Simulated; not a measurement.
## Single-point calculation, with input and output: EuSn₃ (part 2 of 2)

EuSn₃ (Pm-3m, 4 atoms in the cell); DFT, LDA+U, all-electron LAPW, scalar-relativistic, Ueff = 3 eV on Eu f, spin-polarised; 6×6×6 k-mesh, Fermi–Dirac smearing of 0.05 eV, collinear spins. The structure derives from a Materials Project entry. It belongs to a series of runs on one base structure; here: U = 3 eV on Eu f, LAPW.

### Output, continued
```
  k-point 19 ↓: bands = ["-114.4132", "-114.4132", "-114.4132", "-111.7993", "-111.7993", "-111.7993", "-111.7912", "-111.7912", "-70.3610", "-70.3585", "-70.3585", "-70.3158", "-70.3158", "-70.3158", "-70.3140", "-70.3140", "-70.3140", "-23.2688", "-6.8402", "-6.8402", "-6.8402", "-6.8130", "-6.8130", "-6.8130", "-6.8117", "-6.7509", "-6.7509", "-6.7509", "-6.7285", "-6.7285", "-6.6590", "-6.6590", "-6.6590", "-2.9927", "-2.9927", "-2.9927", "7.4156", "7.4156", "7.4156", "9.8538", "11.6898", "11.6898", "11.6898", "16.4800", "19.0170", "19.0170", "19.5900", "19.5900", "19.5900", "19.7170", "19.7170", "19.7170", "20.2352", "20.2352", "20.6266", "20.6266", "20.6266", "20.7446", "21.5345", "21.5345"]
Occupation matrices written to [file]
--- Löwdin populations: 4 sites ---
  site symbol       q [e]    m [muB]
     0     Eu     63.2758     7.0117
     1     Sn     49.8862    -0.0104
     2     Sn     49.8862    -0.0104
     3     Sn     49.8862    -0.0104
  spilling = 0.000308 (of n_electrons = 213.000000)
--- Occupation matrices: 1 shell (run DFT+U table (ortho-atomic); ε = 3.13e-4) ---
  Eu0 f_4F: site group Oh (m-3m)
  Eu0 f_4F up     Tr n = 6.8867  λ = 0.974 0.974 0.974 0.990 0.991 0.991 0.991  [3× z(x2-y2) 0.33 (T2u 1.00) T2u(1.00) | xyz 1.00 (A2u 1.00) A2u(1.00) | 3× z3 0.33 (T1u 1.00) T1u(1.00)]
  Eu0 f_4F dn     Tr n = 0.0180  λ = 0.002 0.002 0.002 0.002 0.004 0.004 0.004  [4× z3 0.25 (T1u 0.75) T1u(0.75) | 3× z(x2-y2) 0.33 (T2u 1.00) T2u(1.00)]
  Tr n, λ and their labels are of the run-group-symmetrised matrices; stabiliser: 48 of 96 elements of G0×{1,Θ} (closed), max defect 3.8e-15 at τ = 6.6e-5
```

### File occupations.tsv
```
# site	symbol	l	channel	k	occupation	cluster	real_ylm_label	real_ylm_weight	cubic_label	cubic_weight	pseudocubic_irrep	site_irrep	w_site_irrep	cell_site_irrep	w_cell_site_irrep
# projection_atom_Eu: 1s2 2s2 2p6 3s2 3p6 3d10 4s2 4p6 4d10 4f7 5s2 5p6 5d0 6s2
# projection_atom_Sn: 1s2 2s2 2p6 3s2 3p6 3d10 4s2 4p6 4d10 5s2 5p2
# site_irrep/w_site_irrep = the cluster's dominant irrep under the shell's site group (Mulliken, in the setting of the per-shell frame z, x; double-valued rows on a spinor block under rep=spin_orbital) and its weight, the cluster's purity; - without a site group
# cell_site_irrep/w_cell_site_irrep = the same under the site's group on the run's cell, the crystal's operations that keep its lattice, with its own per-shell comment where it differs; - as there, and where that group is no smaller or either group is refused
# per-shell comment: orbit = the lowest-index site symmetry-equivalent to the shell's (equal orbit: frames transported one onto the other, site_irrep comparable row by row); site group = Schoenflies (Hermann-Mauguin) with its order |G| and the Cartesian reference frame z, x its Mulliken setting refers to; rep = the representation it acts by
# run-wide comments: labels = the matrices that occupation, Tr n and the labels are of; stabiliser = how many of the operations of the cell's group, counted once without and once with time reversal, leave the matrices, ahead of any post-hoc average, as they are within tolerance, on spinors without spin-orbit coupling up to a turn of all spins (closed: these form a group); max_defect = the most by which one of these changes a shell's matrix (Frobenius norm, both spins together: an unpolarised matrix counts once for each spin)
# basis = run DFT+U table (ortho-atomic)
# labels = run-group-symmetrised matrices
# epsilon = 3.129088e-4 provisional = false under_converged = false
# stabiliser = 48/96 closed max_defect = 3.806388e-15 tolerance = 6.637798e-5
# site 0 Eu l=3_4F: orbit=0, site group Oh (m-3m), |G|=48, z=[0.000000, 0.000000, 1.000000], x=[1.000000, 0.000000, 0.000000], rep=spin
0	Eu	3_4F	up	0	0.974381	0	z(x2-y2)	0.3333	x(z2-y2)	0.3333	T2u	T2u	1.0000	-	-
0	Eu	3_4F	up	1	0.974381	0	z(x2-y2)	0.3333	x(z2-y2)	0.3333	T2u	T2u	1.0000	-	-
0	Eu	3_4F	up	2	0.974381	0	z(x2-y2)	0.3333	x(z2-y2)	0.3333	T2u	T2u	1.0000	-	-
0	Eu	3_4F	up	3	0.990339	1	xyz	1.0000	xyz	1.0000	A2u	A2u	1.0000	-	-
0	Eu	3_4F	up	4	0.991059	2	z3	0.3333	x3	0.3333	T1u	T1u	1.0000	-	-
0	Eu	3_4F	up	5	0.991059	2	z3	0.3333	x3	0.3333	T1u	T1u	1.0000	-	-
0	Eu	3_4F	up	6	0.991059	2	z3	0.3333	x3	0.3333	T1u	T1u	1.0000	-	-
# Tr n = 6.886660
0	Eu	3_4F	dn	0	0.001788	0	z3	0.2500	x3	0.2500	T1u	T1u	0.7500	-	-
0	Eu	3_4F	dn	1	0.001788	0	z3	0.2500	x3	0.2500	T1u	T1u	0.7500	-	-
0	Eu	3_4F	dn	2	0.001788	0	z3	0.2500	x3	0.2500	T1u	T1u	0.7500	-	-
0	Eu	3_4F	dn	3	0.001972	0	z3	0.2500	x3	0.2500	T1u	T1u	0.7500	-	-
0	Eu	3_4F	dn	4	0.003556	1	z(x2-y2)	0.3333	x(z2-y2)	0.3333	T2u	T2u	1.0000	-	-
0	Eu	3_4F	dn	5	0.003556	1	z(x2-y2)	0.3333	x(z2-y2)	0.3333	T2u	T2u	1.0000	-	-
0	Eu	3_4F	dn	6	0.003556	1	z(x2-y2)	0.3333	x(z2-y2)	0.3333	T2u	T2u	1.0000	-	-
# Tr n = 0.018006
```

### File populations.tsv
```
# site	symbol	l	j	q_up	q_dn
# orbitals = lowdin
# n_electrons = 213.000000
# spilling = 0.000308
# projection_atom_Eu: 1s2 2s2 2p6 3s2 3p6 3d10 4s2 4p6 4d10 4f7 5s2 5p6 5d0 6s2
# projection_atom_Sn: 1s2 2s2 2p6 3s2 3p6 3d10 4s2 4p6 4d10 5s2 5p2
0	Eu	0_1S	-	1.000000	1.000000
0	Eu	0_2S	-	0.999990	0.999991
0	Eu	0_3S	-	0.999882	0.999885
0	Eu	0_4S	-	0.998705	0.998733
0	Eu	0_5S	-	0.976036	0.980057
0	Eu	0_6S	-	0.196633	0.181753
0	Eu	1_2P	-	3.000000	3.000000
0	Eu	1_3P	-	2.999993	2.999997
0	Eu	1_4P	-	2.999920	2.999921
0	Eu	1_5P	-	2.986601	2.978953
0	Eu	2_3D	-	4.999993	4.999999
0	Eu	2_4D	-	4.999949	4.999955
0	Eu	2_5D	-	1.099387	0.974848
0	Eu	3_4F	-	6.886660	0.018006
1	Sn	0_1S	-	0.999999	0.999999
1	Sn	0_2S	-	0.999962	0.999962
1	Sn	0_3S	-	0.999420	0.999413
1	Sn	0_4S	-	0.992712	0.992621
1	Sn	0_5S	-	0.758179	0.765369
1	Sn	1_2P	-	2.999999	2.999999
1	Sn	1_3P	-	2.999964	2.999964
1	Sn	1_4P	-	2.997458	2.997391
1	Sn	1_5P	-	1.194155	1.197769
1	Sn	2_3D	-	4.999993	4.999993
1	Sn	2_4D	-	4.996038	4.995842
2	Sn	0_1S	-	0.999999	0.999999
2	Sn	0_2S	-	0.999962	0.999962
2	Sn	0_3S	-	0.999420	0.999413
2	Sn	0_4S	-	0.992712	0.992621
2	Sn	0_5S	-	0.758179	0.765369
2	Sn	1_2P	-	2.999999	2.999999
2	Sn	1_3P	-	2.999964	2.999964
2	Sn	1_4P	-	2.997458	2.997391
2	Sn	1_5P	-	1.194155	1.197769
2	Sn	2_3D	-	4.999993	4.999993
2	Sn	2_4D	-	4.996038	4.995842
3	Sn	0_1S	-	0.999999	0.999999
3	Sn	0_2S	-	0.999962	0.999962
3	Sn	0_3S	-	0.999420	0.999413
3	Sn	0_4S	-	0.992712	0.992621
3	Sn	0_5S	-	0.758179	0.765369
3	Sn	1_2P	-	2.999999	2.999999
3	Sn	1_3P	-	2.999964	2.999964
3	Sn	1_4P	-	2.997458	2.997391
3	Sn	1_5P	-	1.194155	1.197769
3	Sn	2_3D	-	4.999993	4.999993
3	Sn	2_4D	-	4.996038	4.995842
```

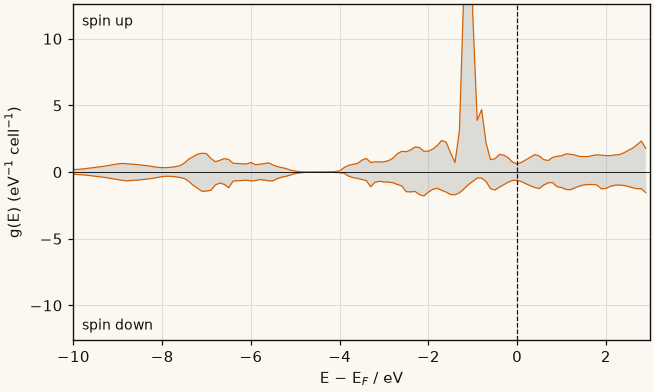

*Density of states, with energies from the Fermi level.*

There are states at the Fermi level: a metal at this level of theory.

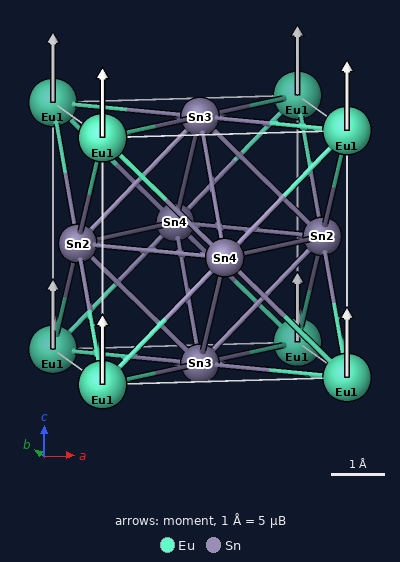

*Magnetic moments of the sites as white arrows (ball-and-stick view of the cell of the calculation, seen slightly off an axis; atoms are numbered from 1 in the order of the input); small moments hardly show. The run is collinear, so the axis drawn is arbitrary.*

Site moments: Eu1 (6.93 μB). They are counted near the atoms and needn't add up to the moment of the cell.

This output came from the following input.

### Input file
```yaml
crystal:
  lattice:
    - [4.7644144033, 0.0, 0.0]
    - [0.0, 4.7644144033, 0.0]
    - [0.0, 0.0, 4.7644144033]
  atoms:
    - { symbol: Eu, position: [0.0, 0.0, 0.0], spin: 7.0 }
    - { symbol: Sn, position: [0.0, 0.5, 0.5] }
    - { symbol: Sn, position: [0.5, 0.5, 0.0] }
    - { symbol: Sn, position: [0.5, 0.0, 0.5] }
magnetization:
  spin_polarized: true
kpoints:
  mp_grid: { grid: [6, 6, 6] }
scf:
  occupations: { method: fermi_dirac, width: 0.05 }
hamiltonian:
  xc: lda
  pseudopotentials: { kind: all_electron, lapw: { basis_error: 0.001 } }
  hubbard: { sites: [{ species: Eu, l: f, u_eff: 3 }] }
output:
  forces: true
  stress: true
  eigenvalues: true
  hubbard: { sites: [{ species: Eu, l: f }] }
  populations: true
  dos: { projected: true, de: 0.1, e_range: [-10, 8] }
```

Run as:
```bash
dft run input.yaml --threads 2 --pin off --max-ram 6144MiB --backend cpu --events-out ev --progress --plain --runs-dir out
```

### Summary

| quantity | value |
| --- | --- |
| outcome | converged |
| space group (tolerance 0.01 Å) | Pm-3m (221) |
| electrons in bands (core shells apart) | 93 |
| free energy | −798707.3801 eV |
| Fermi energy | 14.447 eV |
| net moment of the cell | 6.98 μB |
| integrated absolute moment | 7.05 μB |
| pressure | −3.53 GPa |
| electronic character | metal |
| largest force (length of the vector) | under 0.001 eV/Å |
| hardware | 2 threads of Intel Xeon (Granite Rapids), 32 GiB of memory available, shared host |
| wall time | 16 s (CPU time 31 s) |
| peak memory | 0.77 GiB |

### Remarks

DFT+U on an f shell has many self-consistent states, and spin–orbit coupling is left out here.
